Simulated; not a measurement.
# Calculations on NaGa8Sb8

### Relaxation

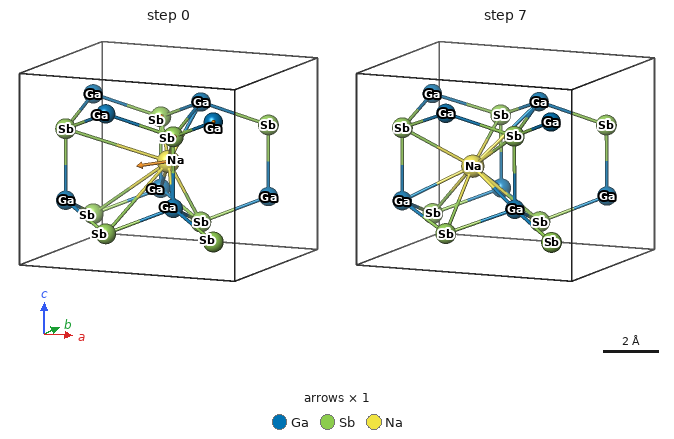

The structure of a defect cell of composition NaGa8Sb8 before (left) and after (right) a relaxation, at one scale. The orange arrows give the displacements, at their true length.

The picture is a ball-and-stick view of the cell of the calculation (origin shifted), seen slightly off an axis.

It is an interstitial Na in P6_3mc GaSb. The run prepares the start of a later molecular dynamics calculation, from a guessed geometry.

The calculation used DFT PBEsol, scalar-relativistic, plane waves, PAW. Set-up: plane-wave cutoff 420 eV; k-point mesh 2 × 2 × 3; occupations fermi dirac; smearing width 0.1 eV; no spin polarisation; atoms relaxed in a fixed cell; force threshold 0.08 eV/Å; at most 25 steps.

Q: What changed between the two?

A: After 7 geometry steps the energy has fallen by 2.044 eV per cell of the calculation. The largest force component left free by the constraints goes from 2.1 to 0.016 eV/Å. The Na atom moves most: 1.21 Å roughly along [−3 −2 −1]. Largest moves by element: Na 1.21 Å, Ga 0.19 Å, Sb 0.16 Å. The cell doesn't change. Among the contacts that change: Ga–Na 4.035 → 2.881 Å, Na–Sb 4.003 → 2.988 Å, Ga–Na 2.493 → 3.399 Å, Na–Sb 4.026 → 3.228 Å. New near contacts form, among them: Ga–Na (4.03 → 2.88 Å). Among the angles between lasting bonds that change: Sb–Na–Ga 177.5° → 127.4°, Ga–Na–Sb 176.5° → 127.4°, Ga–Na–Sb 123.6° → 84.4°.

Limits of the set-up: the k-point mesh may be coarse for a cell with partly filled bands; the program's low-accuracy preset was used; the periodic images lie only 7.1 Å apart, so the values are limited by the cell's size.

### Energy conservation

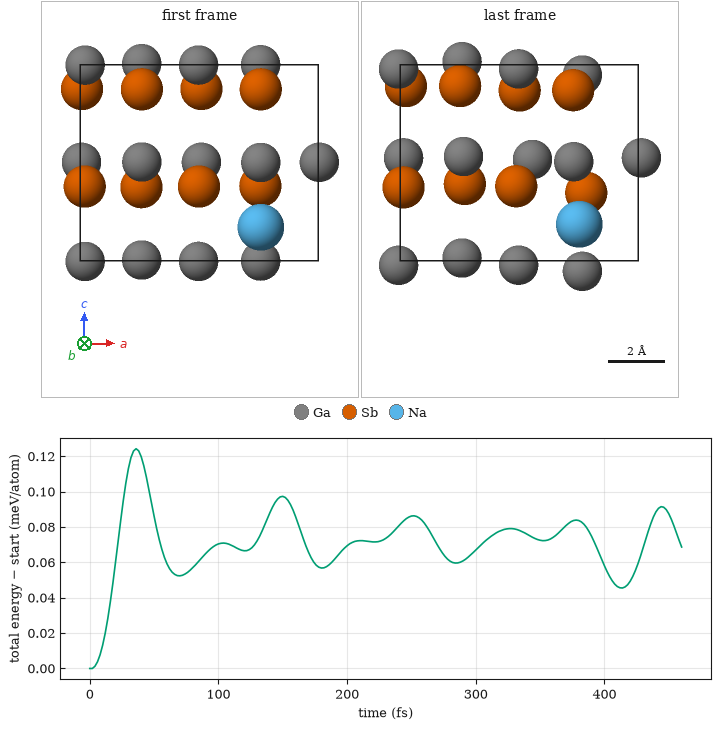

A Born-Oppenheimer molecular dynamics run of GaSb with an interstitial Na (17 atoms in the cell), 460 fs long. Style: spheres-only. Shown: the simulation cell, along the b axis.

Level of theory: DFT PBEsol, scalar-relativistic, plane waves, PAW. Set-up: plane-wave cutoff 420 eV; k-point mesh 2 × 2 × 3; Fermi-Dirac smearing 0.1 eV; low-accuracy preset; constant energy (NVE); velocities drawn for 1200 K; time step 2 fs.

Q: How well is the energy conserved, and can the run be trusted?

A: The total energy stays between 0 and 0.12 meV per atom of its start. A straight-line fit has a slope that amounts to +0.0066 meV per atom over 460 fs (under 0.1 % of the mean kinetic energy), its mean offset in the second half is 0.1 %, and the ripple about the line is 0.1 % of the kinetic energy's fluctuation. With a drift under 2 % and a ripple under 7 %, the integration is accurate. The mean temperature in the second half is 545 K (standard deviation 86 K). The first frame carries almost no forces, so kinetic energy first flows into potential energy: the temperature drops from 1200 to 420 K within 42 fs, and without a thermostat its mean stays below the start. The potential energy in the second half lies on average 79.8 meV per atom above the first frame.

Limits of the set-up: the k-point mesh may be coarse for a cell with partly filled bands; the program's low-accuracy preset was used; the periodic images lie only 7.1 Å apart, so the values are limited by the cell's size.

### Energy conservation

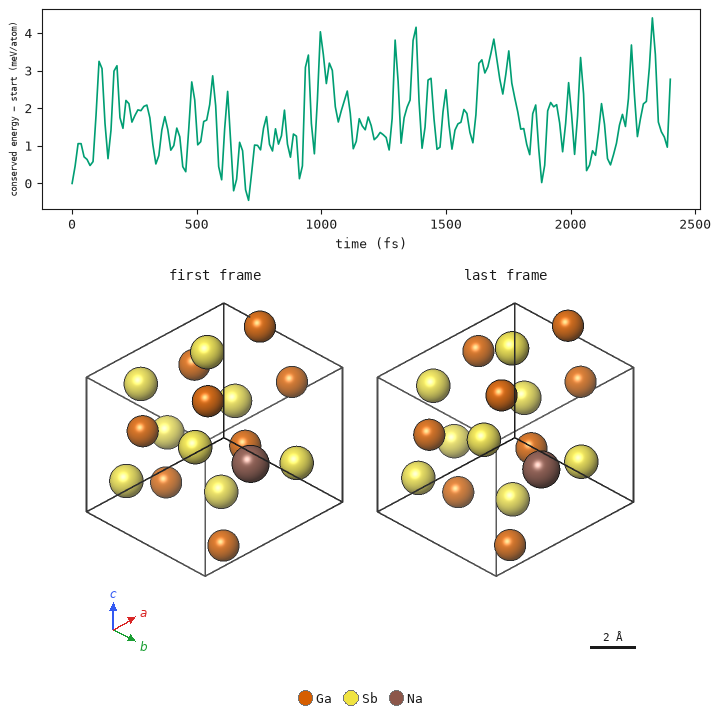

A Born-Oppenheimer molecular dynamics run of GaSb with an interstitial Na (17 atoms in the cell), 2.40 ps long. It starts from the last geometry of an earlier run, with fresh velocities. Style: spheres-only. Shown: the simulation cell, from a free direction.

These are results of DFT PBEsol, scalar-relativistic, plane waves, PAW, not measurements. Settings: plane-wave cutoff 420 eV; k-point mesh 2 × 2 × 3; Fermi-Dirac smearing 0.1 eV; low-accuracy preset; Nosé-Hoover thermostat (NVT); set temperature 840 K; time step 12 fs; thermostat time 50.0 fs.

The input:
```yaml
accuracy: low
crystal:
  lattice:
    - [-4.320519, -7.483358, 0.0]
    - [6.480779, -3.741679, 0.0]
    - [0.0, 0.0, 7.132965]
  atoms:
    - { symbol: Ga, position: [0.55524957, 0.69508962, 0.51716031] }
    - { symbol: Ga, position: [0.49711, 0.33435828, -0.02141337] }
    - { symbol: Sb, position: [0.50143845, 0.67141903, 0.86869418] }
    - { symbol: Sb, position: [0.4869761, 0.35237201, 0.38072165] }
    - { symbol: Ga, position: [0.26535876, 0.16668053, 0.53220017] }
    - { symbol: Ga, position: [0.2591638, 0.85398562, 0.01528324] }
    - { symbol: Sb, position: [0.25113121, 0.16708519, 0.89105838] }
    - { symbol: Sb, position: [0.27087944, 0.82218406, 0.39225501] }
    - { symbol: Ga, position: [0.01326028, 0.65622001, 0.52531313] }
    - { symbol: Ga, position: [-0.00766185, 0.31243336, -0.02198454] }
    - { symbol: Sb, position: [0.02313632, 0.655656, 0.89063901] }
    - { symbol: Sb, position: [0.01317253, 0.32100396, 0.37520831] }
    - { symbol: Ga, position: [0.72873778, 0.17885606, 0.50578176] }
    - { symbol: Ga, position: [0.76511938, 0.8456129, -0.05256744] }
    - { symbol: Sb, position: [0.72643837, 0.17665621, 0.86994143] }
    - { symbol: Sb, position: [0.78132604, 0.86677627, 0.34722961] }
    - { symbol: Na, position: [0.75215119, 0.5119802, 0.18716735] }
basis:
  ecutwfc: 420.0
kpoints:
  mp_grid: { grid: [2, 2, 3] }
hamiltonian:
  xc: pbesol
scf:
  occupations: { method: fermi_dirac, width: 0.1 }
  lower_state_search: "off"
  max_iter: 59
md:
  timestep: 12.0
  n_steps: 200
  ensemble: nvt_nose_hoover
  temperature: 840.0
  initial_velocities: maxwell_boltzmann
  seed: 702744
  nose_hoover: { tau: 50.0, chain_length: 5 }
```

Launched with:
```bash
dft run input.yaml --threads 4 --pin off --max-ram 10240MiB --backend cpu --events-out ev --progress --plain --runs-dir out
```

Q: Is this trajectory numerically sound?

A: The conserved quantity stays between −0.45 and 4.4 meV per atom of its start. A straight-line fit has a slope that amounts to +0.69 meV per atom over 2.40 ps (0.7 % of the mean kinetic energy), its mean offset in the second half is 1.9 %, and the ripple about the line is 4.3 % of the kinetic energy's fluctuation. With a drift under 2 % and a ripple under 7 %, the integration is accurate. The time step of 12 fs is long for the fastest vibrations here (lightest element sodium). The mean temperature in the second half is 856 K (standard deviation 186 K). The potential energy in the second half lies on average 48.0 meV per atom above the first frame.

Limits of the set-up: the k-point mesh may be coarse for a cell with partly filled bands; the program's low-accuracy preset was used; the periodic images lie only 7.1 Å apart, so the values are limited by the cell's size.

Wall times with 17 atoms in the input: PBEsol relaxation, 61 s; PBEsol dynamics run (2 runs), 18 to 26 min each. They ran on 4 threads of Intel Xeon Platinum 8488C (Sapphire Rapids). Each time covers all that its run computed. The hosts were shared, and the program was a development build.
